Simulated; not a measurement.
Run report: AlN, geometry relaxation (part 4 of 4)

Continued. System: AlN (14 atoms in the cell). Method: DFT PBEsol, scalar-relativistic, plane waves, PAW, spin-polarised; cutoff 420 eV, 1×1×7 k-mesh, Gaussian smearing of 0.05 eV, collinear spins. The structure derives from an entry of the Crystallography Open Database. It belongs to a series of runs on one base structure; here: wire along [0 0 1], 14 atoms a period.

Geometry of the input (Å; fractional positions):
```
13.7000  0.0000  0.0000
0.0000  12.9000  0.0000
0.0000  0.0000  4.9833
Al 0.3295  0.4303  0.9990
Al 0.5568  0.4303  0.9990
Al 0.4432  0.6394  0.9990
Al 0.4432  0.3606  0.4990
Al 0.3295  0.5697  0.4990
Al 0.6705  0.3606  0.4990
Al 0.5568  0.5697  0.4990
N  0.3295  0.4303  0.3810
N  0.5568  0.4303  0.3810
N  0.4432  0.6394  0.3810
N  0.4432  0.3606  0.8810
N  0.3295  0.5697  0.8810
N  0.6705  0.3606  0.8810
N  0.5568  0.5697  0.8810
```

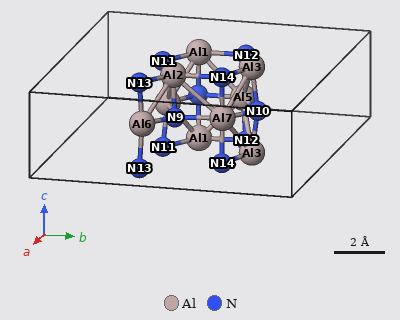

Figure 1. The geometry at step 8 of the log (ball-and-stick view of the cell of the calculation, with the vacuum cut short, seen slightly off an axis; atoms are numbered from 1 in the order of the input).

**File populations.tsv**
```
# site	symbol	l	j	q_up	q_dn
# orbitals = lowdin
# n_electrons = 56.000000
# spilling = 0.013181
0	Al	0_3S	-	0.267221	0.267221
0	Al	1_3P	-	0.650439	0.650439
1	Al	0_3S	-	0.242514	0.242514
1	Al	1_3P	-	0.705183	0.705183
2	Al	0_3S	-	0.267256	0.267256
2	Al	1_3P	-	0.650609	0.650609
3	Al	0_3S	-	0.269956	0.269956
3	Al	1_3P	-	0.650716	0.650716
4	Al	0_3S	-	0.269856	0.269856
4	Al	1_3P	-	0.646870	0.646870
5	Al	0_3S	-	0.310854	0.310854
5	Al	1_3P	-	0.618889	0.618889
6	Al	0_3S	-	0.269923	0.269923
6	Al	1_3P	-	0.650664	0.650664
7	N	0_2S	-	0.721154	0.721154
7	N	1_2P	-	2.304490	2.304490
8	N	0_2S	-	0.709211	0.709211
8	N	1_2P	-	2.347251	2.347251
9	N	0_2S	-	0.721211	0.721211
9	N	1_2P	-	2.304406	2.304406
10	N	0_2S	-	0.720177	0.720177
10	N	1_2P	-	2.297159	2.297159
11	N	0_2S	-	0.721797	0.721797
11	N	1_2P	-	2.303201	2.303201
12	N	0_2S	-	0.727832	0.727832
12	N	1_2P	-	2.264749	2.264749
13	N	0_2S	-	0.720158	0.720158
13	N	1_2P	-	2.297201	2.297201
```

**Trajectory as extended XYZ (Å, eV, eV/Å), 15 frames, from step=1 to step=15**
```
14
Lattice="13.7000 0.0000 0.0000 0.0000 12.9000 0.0000 0.0000 0.0000 4.9833" Properties=species:S:1:pos:R:3:forces:R:3 step=1 energy=-6323.15384 pressure_GPa=-2.76
Al    4.5146    5.5511    4.9784    2.1734   1.1524   0.7660
Al    7.6285    5.5511    4.9784    0.4578  -0.2615  -1.2971
Al    6.0715    8.2478    4.9784    0.0943  -2.4638   0.7643
Al    6.0715    4.6522    2.4867   -1.2705   2.0401   1.5804
Al    4.5146    7.3489    2.4867    2.1937  -1.2701   1.0336
Al    9.1854    4.6522    2.4867   -0.8260   0.4766   2.2485
Al    7.6285    7.3489    2.4867   -2.3976   0.0834   1.5825
N     4.5146    5.5511    1.8986   -0.1659  -0.2834  -0.9794
N     7.6285    5.5511    1.8986    1.2173  -0.7032  -0.4771
N     6.0715    8.2478    1.8986    0.1579   0.2893  -0.9792
N     6.0715    4.6522    4.3903   -1.0040  -0.4130  -0.8588
N     4.5146    7.3489    4.3903   -0.6284   0.3657  -0.9446
N     9.1854    4.6522    4.3903    0.1457  -0.0843  -1.5802
N     7.6285    7.3489    4.3903   -0.1476   1.0717  -0.8587
14
Lattice="13.7000 0.0000 0.0000 0.0000 12.9000 0.0000 0.0000 0.0000 4.7896" Properties=species:S:1:pos:R:3:forces:R:3 step=2 energy=-6325.18778 pressure_GPa=-1.58
Al    4.6407    5.6472    4.7718    0.3925   0.0829   0.4310
Al    7.6975    5.5111    4.6831    0.6171  -0.3568  -0.3676
Al    6.0518    8.0901    4.7719    0.1212  -0.3844   0.4306
Al    6.0171    4.7943    2.4009   -0.5925   0.2183   0.6752
Al    4.6117    7.2927    2.3866    0.1349  -0.0788   0.5415
Al    9.1777    4.6567    2.4350   -0.3684   0.2131   1.2639
Al    7.4785    7.3255    2.4008   -0.4842   0.4007   0.6757
N     4.4045    5.5204    1.8269    0.7298   0.3010  -0.4507
N     7.6543    5.5364    1.7842    0.4755  -0.2746   0.3453
N     6.0429    8.3586    1.8270    0.1065  -0.7788  -0.4529
N     6.0918    4.5957    4.2424   -0.6983   0.4687  -0.7398
N     4.3818    7.4257    4.2300    0.6492  -0.3732  -0.4863
N     9.2912    4.5909    4.2640   -0.3268   0.1882  -1.1270
N     7.6877    7.3591    4.2423   -0.7564   0.3738  -0.7389
14
Lattice="13.7000 0.0000 0.0000 0.0000 12.9000 0.0000 0.0000 0.0000 4.6233" Properties=species:S:1:pos:R:3:forces:R:3 step=3 energy=-6325.63825 pressure_GPa=-0.23
Al    4.6605    5.6595    4.5894   -0.1836  -0.1076   0.0492
Al    7.7230    5.4964    4.4904    0.2324  -0.1342   0.0236
Al    6.0509    8.0666    4.5895   -0.0005   0.2127   0.0501
Al    5.9979    4.8136    2.3093   -0.0684  -0.1869  -0.2176
Al    4.6084    7.2948    2.2909   -0.2607   0.1508  -0.0556
Al    9.1723    4.6599    2.3884   -0.0296   0.0169  -0.2727
Al    7.4522    7.3324    2.3092    0.1280   0.1517  -0.2176
N     4.4130    5.5374    1.7640    0.2122   0.0998   0.0271
N     7.6704    5.5271    1.7473    0.0766  -0.0444   0.4087
N     6.0328    8.3431    1.7640    0.0193  -0.2331   0.0261
N     6.0770    4.6058    4.0938   -0.1034   0.1322   0.0574
N     4.3888    7.4216    4.0887    0.2550  -0.1462   0.0187
N     9.3107    4.5794    4.1422   -0.1113   0.0644   0.0447
N     7.6715    7.3669    4.0937   -0.1659   0.0238   0.0579
14
Lattice="13.7000 0.0000 0.0000 0.0000 12.9000 0.0000 0.0000 0.0000 4.5038" Properties=species:S:1:pos:R:3:forces:R:3 step=4 energy=-6325.83706 pressure_GPa=-0.05
Al    4.6388    5.6535    4.4523   -0.2364  -0.1038  -0.1935
Al    7.7377    5.4878    4.3596    0.0414  -0.0238  -0.0450
Al    6.0453    8.0883    4.4525   -0.0291   0.2575  -0.1927
Al    5.9943    4.7971    2.2289    0.1193  -0.2307  -0.5038
Al    4.5823    7.3100    2.2122   -0.2815   0.1629  -0.3261
Al    9.2026    4.6423    2.2930    0.0520  -0.0302  -0.6733
Al    7.4648    7.3436    2.2289    0.2595   0.0116  -0.5039
N     4.4052    5.5381    1.7391   -0.0158   0.0295   0.3044
N     7.6822    5.5203    1.7278   -0.0100   0.0053   0.5391
N     6.0283    8.3496    1.7391   -0.0339  -0.0016   0.3034
N     6.0731    4.6050    4.0110    0.0287  -0.0344   0.2980
N     4.3770    7.4285    4.0046    0.0797  -0.0455   0.2643
N     9.3274    4.5697    4.0465   -0.0182   0.0107   0.4307
N     7.6702    7.3707    4.0110    0.0442  -0.0075   0.2984
14
Lattice="13.7000 0.0000 0.0000 0.0000 12.9000 0.0000 0.0000 0.0000 4.3280" Properties=species:S:1:pos:R:3:forces:R:3 step=5 energy=-6326.22994 pressure_GPa=0.42
Al    4.6184    5.6438    4.2578   -0.4445  -0.1301  -0.8978
Al    7.7557    5.4774    4.1705   -0.1442   0.0834  -0.4056
Al    6.0435    8.1108    4.2580   -0.1093   0.4511  -0.8973
Al    5.9863    4.7766    2.1130    0.3649  -0.3681  -1.1911
Al    4.5516    7.3278    2.1017   -0.4058   0.2345  -1.0211
Al    9.2242    4.6296    2.1687    0.4082  -0.2356  -1.3877
Al    7.4785    7.3607    2.1130    0.5009  -0.1319  -1.1911
N     4.3901    5.5385    1.6962   -0.2572  -0.0843   1.0014
N     7.6948    5.5129    1.6896   -0.2838   0.1637   0.9883
N     6.0206    8.3626    1.6963   -0.0560   0.2642   1.0005
N     6.0661    4.5920    3.8784    0.2688  -0.1814   0.9907
N     4.3672    7.4342    3.8741   -0.1395   0.0804   0.9421
N     9.3542    4.5543    3.9132    0.0057  -0.0033   1.0779
N     7.6780    7.3833    3.8784    0.2919  -0.1426   0.9909
14
Lattice="13.7000 0.0000 0.0000 0.0000 12.9000 0.0000 0.0000 0.0000 4.0978" Properties=species:S:1:pos:R:3:forces:R:3 step=6 energy=-6327.27488 pressure_GPa=0.76
Al    4.5880    5.6350    3.9906   -0.7912  -0.2639  -1.7084
Al    7.7782    5.4644    3.9121   -0.2568   0.1482  -0.8464
Al    6.0359    8.1415    3.9908   -0.1670   0.8199  -1.7076
Al    5.9796    4.7540    1.9578    0.6259  -0.6677  -2.0688
Al    4.5127    7.3503    1.9486   -0.7232   0.4185  -1.8856
Al    9.2692    4.6036    2.0088    0.6418  -0.3711  -2.2730
Al    7.4947    7.3778    1.9578    0.8900  -0.2081  -2.0688
N     4.3587    5.5310    1.6463   -0.3366  -0.1297   1.8550
N     7.7146    5.5014    1.6367   -0.4301   0.2481   1.8217
N     6.0115    8.3936    1.6463   -0.0564   0.3540   1.8535
N     6.0625    4.5695    3.7134    0.3555  -0.2386   1.7612
N     4.3325    7.4543    3.7082   -0.1780   0.1022   1.7816
N     9.3953    4.5304    3.7539    0.0402  -0.0227   1.7240
N     7.6957    7.3976    3.7134    0.3857  -0.1890   1.7617
14
Lattice="13.7000 0.0000 0.0000 0.0000 12.9000 0.0000 0.0000 0.0000 3.8581" Properties=species:S:1:pos:R:3:forces:R:3 step=7 energy=-6329.27101 pressure_GPa=1.04
Al    4.5433    5.6202    3.7014   -1.0326  -0.3628  -2.1199
Al    7.8036    5.4497    3.6421   -0.3223   0.1858  -0.9782
Al    6.0265    8.1876    3.7017   -0.2013   1.0802  -2.1208
Al    5.9786    4.7219    1.7857    0.7202  -0.8673  -2.3956
Al    4.4561    7.3831    1.7777   -0.8921   0.5150  -2.2565
Al    9.3224    4.5728    1.8329    0.8201  -0.4746  -2.4917
Al    7.5221    7.3946    1.7857    1.1100  -0.1904  -2.3951
N     4.3232    5.5217    1.6024   -0.2612  -0.1471   2.3163
N     7.7372    5.4883    1.5932   -0.4355   0.2513   2.2143
N     6.0020    8.4291    1.6024   -0.0043   0.2963   2.3149
N     6.0599    4.5425    3.5505    0.2741  -0.2443   2.0265
N     4.2897    7.4790    3.5443   -0.1620   0.0936   2.1257
N     9.4468    4.5006    3.5987    0.0368  -0.0202   1.7330
N     7.7178    7.4134    3.5505    0.3503  -0.1154   2.0271
14
Lattice="13.7000 0.0000 0.0000 0.0000 12.9000 0.0000 0.0000 0.0000 3.6189" Properties=species:S:1:pos:R:3:forces:R:3 step=8 energy=-6330.58789 pressure_GPa=2.84
Al    4.4927    5.6058    3.4120   -1.1000  -0.3364  -1.0463
Al    7.8399    5.4287    3.3705   -0.4062   0.2336   0.5627
Al    6.0136    8.2385    3.4122   -0.2566   1.1276  -1.0508
Al    5.9731    4.6887    1.6173    0.7680  -0.8564  -1.3553
Al    4.3893    7.4218    1.6081   -0.8141   0.4684  -1.1386
Al    9.3866    4.5357    1.6670    0.8178  -0.4743  -1.5541
Al    7.5482    7.4158    1.6173    1.1243  -0.2369  -1.3544
N     4.2803    5.5119    1.5595   -0.2051  -0.1606   1.2723
N     7.7695    5.4696    1.5517   -0.4752   0.2747   0.8641
N     5.9892    8.4713    1.5596    0.0341   0.2529   1.2739
N     6.0486    4.5064    3.3845    0.2454  -0.2851   0.9620
N     4.2365    7.5098    3.3790   -0.1925   0.1122   0.9977
N     9.5183    4.4592    3.4351    0.0884  -0.0491   0.6044
N     7.7434    7.4412    3.3846    0.3716  -0.0707   0.9624
14
Lattice="13.7000 0.0000 0.0000 0.0000 12.9000 0.0000 0.0000 0.0000 3.7019" Properties=species:S:1:pos:R:3:forces:R:3 step=9 energy=-6331.20608 pressure_GPa=0.26
Al    4.4108    5.5646    3.4792    0.1136  -0.0972   0.0052
Al    7.7932    5.4557    3.4801    0.0120  -0.0034  -0.0008
Al    6.0087    8.3310    3.4792    0.1412  -0.0470   0.0044
Al    6.0038    4.6210    1.6286    0.0302  -0.0584  -0.0019
Al    4.3835    7.4249    1.6283   -0.1120   0.0695  -0.0051
Al    9.4309    4.5092    1.6307   -0.3752   0.2221  -0.0019
Al    7.6220    7.4229    1.6286    0.0666   0.0054  -0.0016
N     4.2862    5.4854    1.6284   -0.2170   0.0153  -0.0037
N     7.7566    5.4769    1.6289    0.0428  -0.0281   0.0111
N     6.0149    8.4790    1.6284   -0.1230   0.1768  -0.0026
N     6.0391    4.4863    3.4795    0.0241  -0.1464   0.0028
N     4.2438    7.5058    3.4790   -0.0585   0.0305   0.0087
N     9.4796    4.4824    3.4819    0.3176  -0.1886  -0.0170
N     7.7562    7.4596    3.4795    0.1376   0.0494   0.0025
14
Lattice="13.7000 0.0000 0.0000 0.0000 12.9000 0.0000 0.0000 0.0000 3.7046" Properties=species:S:1:pos:R:3:forces:R:3 step=10 energy=-6331.22358 pressure_GPa=0.06
Al    4.4178    5.5552    3.4823   -0.0133  -0.0104  -0.0010
Al    7.7939    5.4553    3.4824   -0.0123   0.0061  -0.0012
Al    6.0204    8.3298    3.4823    0.0020   0.0142  -0.0010
Al    5.9992    4.6098    1.6300   -0.0576  -0.0354   0.0016
Al    4.3785    7.4280    1.6300   -0.0113   0.0042  -0.0006
Al    9.4030    4.5258    1.6302    0.0267  -0.0158  -0.0017
Al    7.6294    7.4324    1.6300    0.0026   0.0665   0.0016
N     4.2746    5.4803    1.6299   -0.0252   0.0089   0.0020
N     7.7434    5.4844    1.6300    0.0166  -0.0089   0.0028
N     6.0136    8.4915    1.6299   -0.0199   0.0204   0.0020
N     6.0370    4.4642    3.4823    0.1006  -0.0233  -0.0022
N     4.2516    7.5013    3.4823   -0.0213   0.0143  -0.0001
N     9.4926    4.4741    3.4825   -0.0577   0.0339  -0.0002
N     7.7743    7.4722    3.4823    0.0701  -0.0746  -0.0022
14
Lattice="13.7000 0.0000 0.0000 0.0000 12.9000 0.0000 0.0000 0.0000 3.7033" Properties=species:S:1:pos:R:3:forces:R:3 step=11 energy=-6331.22482 pressure_GPa=0.04
Al    4.4195    5.5506    3.4812   -0.0046  -0.0005   0.0003
Al    7.7852    5.4602    3.4811    0.0192  -0.0108   0.0003
Al    6.0254    8.3305    3.4812   -0.0017   0.0045   0.0003
Al    5.9956    4.5976    1.6295   -0.0021   0.0205  -0.0001
Al    4.3826    7.4257    1.6295    0.0022  -0.0010  -0.0001
Al    9.3954    4.5302    1.6294   -0.0081   0.0045  -0.0001
Al    7.6383    7.4415    1.6295   -0.0189  -0.0081  -0.0001
N     4.2742    5.4765    1.6295   -0.0088   0.0007  -0.0008
N     7.7339    5.4898    1.6295    0.0109  -0.0062  -0.0005
N     6.0169    8.4939    1.6295   -0.0052   0.0072  -0.0008
N     6.0402    4.4528    3.4811    0.0048  -0.0026   0.0004
N     4.2557    7.4991    3.4812    0.0016  -0.0013   0.0002
N     9.4807    4.4811    3.4811    0.0061  -0.0035   0.0004
N     7.7858    7.4750    3.4811    0.0048  -0.0034   0.0004
14
Lattice="13.7000 0.0000 0.0000 0.0000 12.9000 0.0000 0.0000 0.0000 3.7030" Properties=species:S:1:pos:R:3:forces:R:3 step=12 energy=-6331.22506 pressure_GPa=0.04
Al    4.4183    5.5515    3.4808    0.0000   0.0006  -0.0001
Al    7.7890    5.4580    3.4808    0.0047  -0.0027   0.0000
Al    6.0240    8.3311    3.4808   -0.0006  -0.0003  -0.0001
Al    5.9959    4.6020    1.6293    0.0020  -0.0017   0.0000
Al    4.3807    7.4269    1.6293   -0.0006   0.0004   0.0000
Al    9.3983    4.5283    1.6293    0.0005  -0.0003   0.0000
Al    7.6347    7.4390    1.6293    0.0025  -0.0008   0.0000
N     4.2726    5.4775    1.6293   -0.0038   0.0014   0.0001
N     7.7377    5.4876    1.6293   -0.0015   0.0007   0.0001
N     6.0153    8.4948    1.6293   -0.0030   0.0026   0.0001
N     6.0407    4.4558    3.4808    0.0016   0.0016  -0.0001
N     4.2541    7.5001    3.4808    0.0000   0.0000  -0.0001
N     9.4845    4.4787    3.4808   -0.0013   0.0007   0.0000
N     7.7834    7.4730    3.4808   -0.0006  -0.0022  -0.0001
14
Lattice="13.7000 0.0000 0.0000 0.0000 12.9000 0.0000 0.0000 0.0000 3.7030" Properties=species:S:1:pos:R:3:forces:R:3 step=13 energy=-6331.19944 pressure_GPa=-0.04
Al    4.4183    5.5515    3.4808    0.0002   0.0007  -0.0001
Al    7.7890    5.4580    3.4808    0.0050  -0.0028   0.0000
Al    6.0240    8.3311    3.4808   -0.0006  -0.0006  -0.0001
Al    5.9959    4.6020    1.6293    0.0018  -0.0014   0.0000
Al    4.3807    7.4269    1.6293   -0.0005   0.0003   0.0000
Al    9.3983    4.5283    1.6293    0.0003  -0.0001   0.0000
Al    7.6347    7.4390    1.6293    0.0022  -0.0008   0.0000
N     4.2726    5.4775    1.6293   -0.0037   0.0013   0.0001
N     7.7377    5.4876    1.6293   -0.0014   0.0006   0.0001
N     6.0153    8.4948    1.6293   -0.0029   0.0028   0.0001
N     6.0407    4.4558    3.4808    0.0012   0.0013  -0.0001
N     4.2541    7.5001    3.4808    0.0000   0.0000  -0.0001
N     9.4845    4.4787    3.4808   -0.0011   0.0005   0.0000
N     7.7834    7.4730    3.4808   -0.0006  -0.0018  -0.0001
14
Lattice="13.7000 0.0000 0.0000 0.0000 12.9000 0.0000 0.0000 0.0000 3.7003" Properties=species:S:1:pos:R:3:forces:R:3 step=14 energy=-6331.19993 pressure_GPa=-0.00
Al    4.4178    5.5517    3.4783   -0.0013   0.0000   0.0003
Al    7.7897    5.4575    3.4783    0.0013  -0.0008   0.0004
Al    6.0239    8.3316    3.4783   -0.0007   0.0011   0.0003
Al    5.9958    4.6019    1.6281    0.0007  -0.0007   0.0004
Al    4.3800    7.4274    1.6281   -0.0013   0.0008   0.0003
Al    9.3992    4.5277    1.6282   -0.0010   0.0005   0.0004
Al    7.6348    7.4390    1.6281    0.0009  -0.0003   0.0004
N     4.2717    5.4775    1.6281   -0.0008   0.0002  -0.0003
N     7.7382    5.4872    1.6281   -0.0019   0.0011   0.0004
N     6.0151    8.4957    1.6281   -0.0004   0.0006  -0.0003
N     6.0406    4.4556    3.4783    0.0017  -0.0007  -0.0006
N     4.2533    7.5007    3.4783    0.0002  -0.0001  -0.0003
N     9.4856    4.4779    3.4783    0.0012  -0.0007  -0.0008
N     7.7837    7.4731    3.4783    0.0015  -0.0011  -0.0006
14
Lattice="13.7000 0.0000 0.0000 0.0000 12.9000 0.0000 0.0000 0.0000 3.7003" Properties=species:S:1:pos:R:3:forces:R:3 step=15 energy=-6331.19962 pressure_GPa=-0.00
Al    4.4178    5.5517    3.4783   -0.0013   0.0000   0.0003
Al    7.7897    5.4575    3.4783    0.0013  -0.0008   0.0004
Al    6.0239    8.3316    3.4783   -0.0007   0.0011   0.0003
Al    5.9958    4.6019    1.6281    0.0007  -0.0007   0.0004
Al    4.3800    7.4274    1.6281   -0.0013   0.0008   0.0003
Al    9.3992    4.5277    1.6282   -0.0010   0.0006   0.0004
Al    7.6348    7.4390    1.6281    0.0009  -0.0003   0.0004
N     4.2717    5.4775    1.6281   -0.0007   0.0002  -0.0003
N     7.7382    5.4872    1.6281   -0.0019   0.0012   0.0004
N     6.0151    8.4957    1.6281   -0.0004   0.0006  -0.0003
N     6.0406    4.4556    3.4783    0.0017  -0.0007  -0.0006
N     4.2533    7.5007    3.4783    0.0002  -0.0001  -0.0003
N     9.4856    4.4779    3.4783    0.0012  -0.0007  -0.0008
N     7.7837    7.4731    3.4783    0.0015  -0.0011  -0.0006
```

**Results in brief**

| quantity | value |
| --- | --- |
| outcome | converged |
| electrons treated | 56 |
| free energy | −6331.1996 eV |
| Fermi energy | −1.120 eV |
| gap on the k-point mesh | 2.16 eV |
| net moment of the cell | 0.00 μB |
| integrated absolute moment | 0.00 μB |
| final volume | 653.96 Å³ |
| largest force (length of the vector) at the end | 0.002 eV/Å |
| hardware | 4 threads of Intel Xeon (Sapphire Rapids), 32 GiB of memory available, shared host |
| wall time | 2.6 min (CPU time 9.8 min) |
| peak memory | 1.4 GiB |

**Remarks**

Warnings of the run: starting moments were lost or changed; the exchange-correlation potential is rough where the density is thin.
